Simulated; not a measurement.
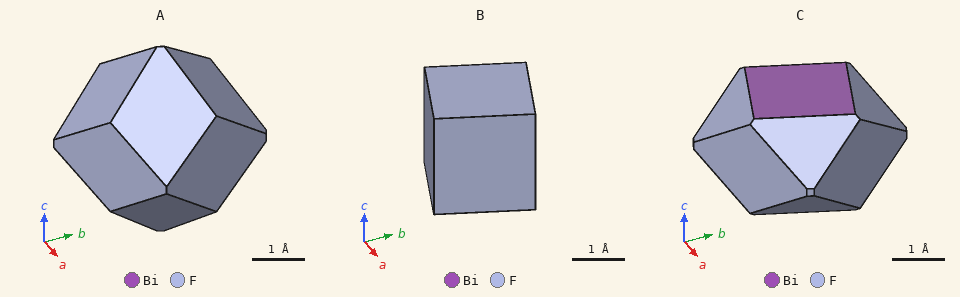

Computed Voronoi cells of the 3 sites of this structure, drawn to one scale and in one orientation; each face has the colour of the neighbour behind it.

BiF5, space group I4/m (No. 87), a = 6.622 Å, b = 6.622 Å, c = 4.333 Å, α = 90.00°, β = 90.00°, γ = 90.00°

```csv
site,Wyckoff,x,y,z
Bi,2a,0.0000,0.0000,0.0000
F1,8h,0.7862,0.4081,0.5000
F2,2b,0.0000,0.0000,0.5000
```

Origin: the geometry relaxed with DFT, PBE-D4, plane waves, PAW.

Which cell belongs to which site?

Answer. A is F1 (13 faces above 1 % of the solid angle, 17.5 Å³, mostly facing F); B is Bi (6 faces above 1 % of the solid angle, 8.6 Å³, facing only F); C is F2 (14 faces above 1 % of the solid angle, 16.3 Å³, mostly facing F).

The PBE-D4 relaxation behind this (6 atoms in its input) took 13 s of wall time on 2 threads of AMD EPYC 7R13 (Zen 3), with a peak memory of 0.63 GiB. The host was shared with other jobs. The program was a development build.
